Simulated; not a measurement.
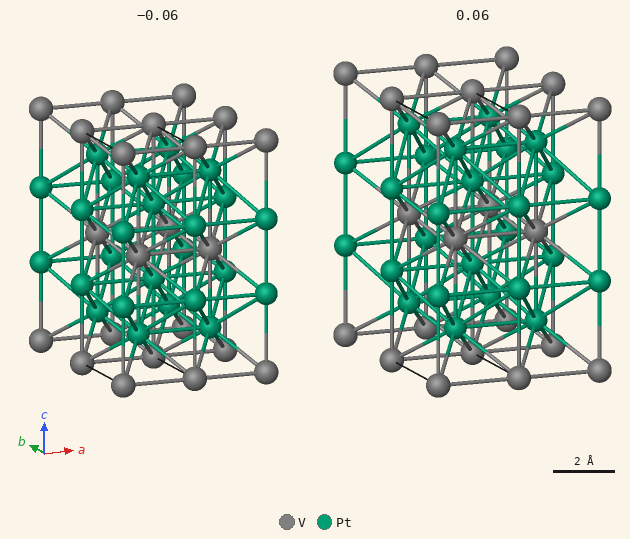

Crystalline VPt2 (set up in Immm), under equal strain along all axes (cell held, atoms relaxed), with energies (extrapolated to zero smearing) counted from the relaxed crystal, which is the row at zero. The picture shows the first and the last member. Style: ball-and-stick. Shown: the cell of the calculation, repeated 2 × 2 × 1 with one cell outlined, slightly off an axis.

Computed with an electronic-structure code: DFT r2SCAN, scalar-relativistic, plane waves, PAW. Settings: plane-wave cutoff 500 eV; k-point mesh 14 × 10 × 4; occupations gaussian; smearing width 0.1 eV; no spin polarisation; atoms relaxed in a fixed cell; force threshold 0.008 eV/Å.

| strain | energy (meV/atom) | a (Å) | b (Å) | c (Å) |
| --- | --- | --- | --- | --- |
| −0.06 | 499.98 | 2.557 | 3.568 | 7.866 |
| −0.04 | 204.48 | 2.612 | 3.644 | 8.033 |
| −0.02 | ? | ? | ? | ? |
| 0.0 | 0.00 | 2.720 | 3.796 | 8.368 |
| 0.02 | 40.42 | 2.775 | 3.872 | 8.535 |
| 0.04 | 149.10 | 2.829 | 3.948 | 8.702 |
| 0.06 | 309.97 | 2.884 | 4.024 | 8.870 |

Estimate the missing row from the others, and compare with the calculation.

Answer. A parabola through three neighbouring rows (−0.06, −0.04, 0.0) gives, with Lagrange weights, (−0.3333)(499.98) + (1.0000)(204.48) + (0.3333)(0.00) = 37.84 meV/atom. The calculation gives 47.02 meV/atom (a = 2.666 Å, b = 3.720 Å, c = 8.200 Å). The estimate is 9.18 meV/atom too low. From the first member to the last: Pt–V 2.664 → 3.035 Å, Pt–Pt 2.601 → 2.966 Å, Pt–Pt 2.557 → 2.884 Å.

The whole series:

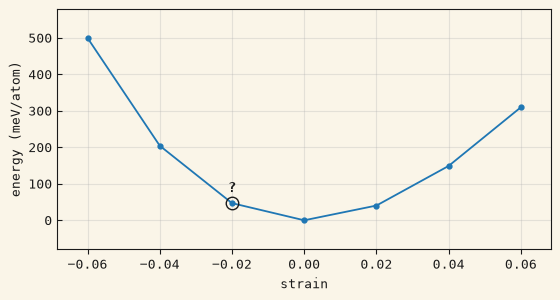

Each member starts from this one structure; whether another phase lies lower wasn't checked.

Wall-clock times with 6 atoms in the input, where recorded: r2SCAN single point, 25 s; r2SCAN relaxation (6 runs), 70 s to 2.3 min each. They ran on one thread of AMD EPYC 9R45 (Zen 5). Launch command: `dft run input.yaml --threads 1 --pin off --max-ram 2560MiB --backend cpu --events-out ev --progress --plain --runs-dir out`. Each time covers all that its run computed. The hosts were shared, and the program was a development build.
